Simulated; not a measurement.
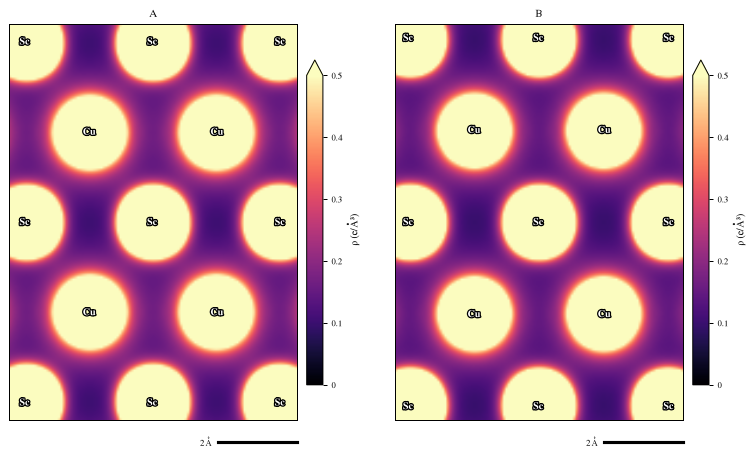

ScCu. The valence electron density of two cells that differ in size, on the (011) plane of each (indices in the axes of the calculation cell), at one length scale and on one colour scale: B has 17.6 Å³ an atom and A 16.6.

All numbers below come from an electronic-structure code, DFT, LDA, PAW with the program's default frozen-core files, scalar-relativistic.

The density is the valence pseudo-density of a PAW calculation; it isn't the true density close to the nuclei.

The larger cell:

```
Sc Cu
1.0
     3.27756    0.00000    0.00000
     0.00000    3.27756    0.00000
     0.00000    0.00000    3.27756
Sc Cu
1 1
Direct
  0.50000 0.50000 0.50000
  0.00000 0.00000 0.00000
```

The smaller cell: a = 3.212 Å, b = 3.212 Å, c = 3.212 Å, α = 90.00°, β = 90.00°, γ = 90.00°.

> What does the compression do to the bonding and the properties?

From the larger cell to the smaller, Sc–Cu goes from 2.84 to 2.78 Å, and the density at its midpoint from 0.18 to 0.2 e/Å³; the pressure goes from −9 to −4.3 GPa.

Run times: of two timed runs behind this (inputs of 2 atoms), the shorter needed 3 s of wall time and the longer 3.2 s, on one thread of Intel Xeon Platinum 8488C (Sapphire Rapids). The hosts were shared, so the times are rough. The program was a development build.
